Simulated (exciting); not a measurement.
# Energy of AgPd along an even scaling of the cell

System: AgPd (R-3m, 2 atoms in the cell).
Method: Kohn-Sham DFT of a periodic cell, PBE, all-electron LAPW+lo, shipped species files, no spin polarisation (exciting sodium).

The 7 runs differ only in the geometry, by an even scaling of the cell at fixed fractional positions. The structure derives from a Materials Project entry.

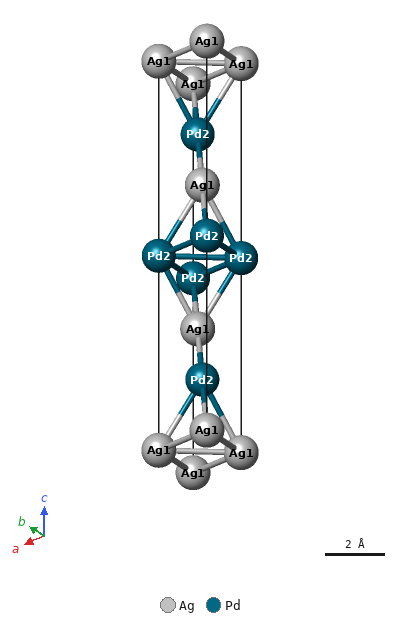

Figure 1. The structure of run 4 (ball-and-stick view of the cell 3 times as large as that of the calculation, set on its symmetry axes, seen at an oblique angle; atoms are numbered from 1 in the order of the input).

**Input of run 4**
```
<input>
  <title>AgPd</title>
  <structure speciespath="./" tshift="false">
    <crystal scale="1">
      <basevect>2.668185226251 1.540477458598 8.757662346781</basevect>
      <basevect>-2.668185226251 1.540477458598 8.757662346781</basevect>
      <basevect>0.000000000000 -3.080954917197 8.757662346781</basevect>
    </crystal>
    <species speciesfile="Ag.xml" rmt="2.3">
      <atom coord="0.000000000000 0.000000000000 0.000000000000"/>
    </species>
    <species speciesfile="Pd.xml" rmt="2.3">
      <atom coord="0.500000000000 0.500000000000 0.500000000000"/>
    </species>
  </structure>
  <groundstate do="fromscratch" ngridk="11 11 11" rgkmax="9" gmaxvr="14" lmaxapw="10" lmaxmat="10" lmaxvr="8" xctype="GGA_PBE" stype="Fermi Dirac" swidth="0.00183747" nempty="18" ValenceRelativity="iora*" epsengy="1e-05" epspot="1e-05" maxscl="60" tforce="true" outputlevel="normal"/>
</input>
```

Command:
```bash
OMP_NUM_THREADS=1 exciting_smp
```

Lattice vectors (Å) and fractional positions of run 4:
```
   1.411943    0.815186    4.634355
  -1.411943    0.815186    4.634355
   0.000000   -1.630371    4.634355
Ag  0.000000  0.000000  0.000000
Pd  0.500000  0.500000  0.500000
```

Run 6 has the same physical settings and fractional positions; its lattice vectors (Å) are:
```
   1.430523    0.825913    4.695341
  -1.430523    0.825913    4.695341
   0.000000   -1.651826    4.695341
```

**Results, with one run withheld**

| run | volume per atom (Å³) | free energy per atom, from the lowest run given (meV) |
| --- | --- | --- |
| 1 | 15.042 | 55.28 |
| 2 | 15.362 | 31.01 |
| 3 | 15.682 | 14.15 |
| 4 | 16.002 | 4.19 |
| 5 | 16.322 | 0.00 |
| 6 | 16.642 | ? |
| 7 | 16.963 | 6.63 |

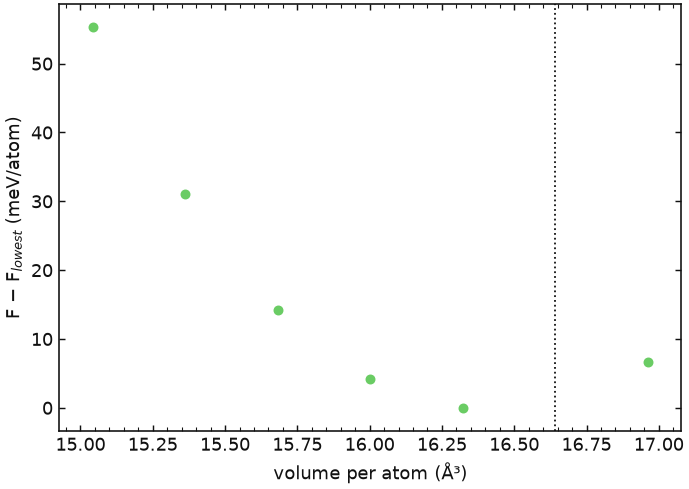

Figure 2. Free energy per atom of the runs given; the dotted line marks run 6.

Fit the runs given and predict run 6.

A cubic polynomial in V^(−2/3) (the Birch–Murnaghan form), fitted to the 6 runs given, misses them by at most 0.07 meV per atom. With x = V^(−2/3) − 0.15832 Å⁻², it reads F = 7.4237 + 4413.9 x + 6.4862e+05 x² + 3.062e+06 x³ (meV per atom). At run 6 it gives 1.02 meV per atom, and the run itself gives 1.38. The fit has its minimum at 16.414 Å³ per atom, where V d²F/dV² gives 128 GPa. Cell shape and fractional positions are held, so this is the stiffness under even scaling; the relaxed bulk modulus wasn't computed.

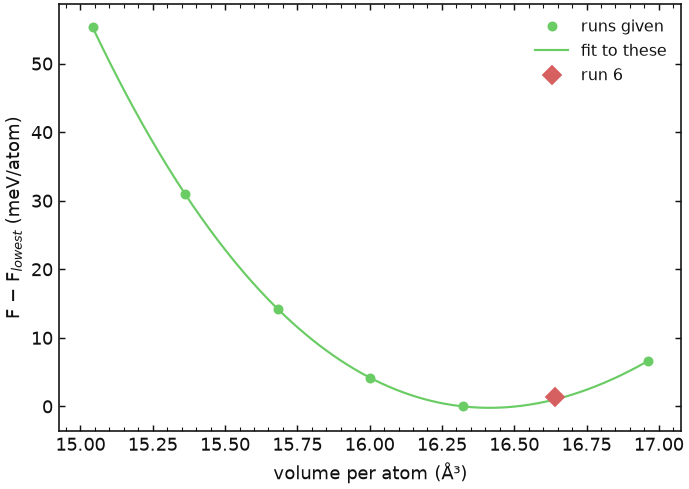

Figure 3. The fit and the withheld run.

**Some lines of the output (run 6)**
```
[...]
 Absolute change in total energy   (target) :  0.150486E-03  ( 0.100000E-04)
 Total energy                               :    -10364.36012698
 Fermi energy                               :         0.28734741
 DOS at Fermi energy (states/Ha/cell)       :        23.45656587
 Absolute change in total energy   (target) :  0.431574E-04  ( 0.100000E-04)
 Total energy                               :    -10364.36012652
 Fermi energy                               :         0.28734742
 DOS at Fermi energy (states/Ha/cell)       :        23.45655748
 Absolute change in total energy   (target) :  0.458687E-06  ( 0.100000E-04)
 Total energy                               :    -10364.36013083
 DOS at Fermi energy (states/Ha/cell)       :        23.45655156
 Absolute change in total energy   (target) :  0.430203E-05  ( 0.100000E-04)
 Total energy                               :    -10364.36012933
 DOS at Fermi energy (states/Ha/cell)       :        23.45655332
```

Wall times with 2 atoms in the input: PBE single point, 3.7 min; PBE equation of state (6 runs), 3.6 to 4.1 min each. They ran on one thread of Arm Neoverse V2. Each time covers all that its run computed. The hosts were shared with other jobs, which can slow a run.
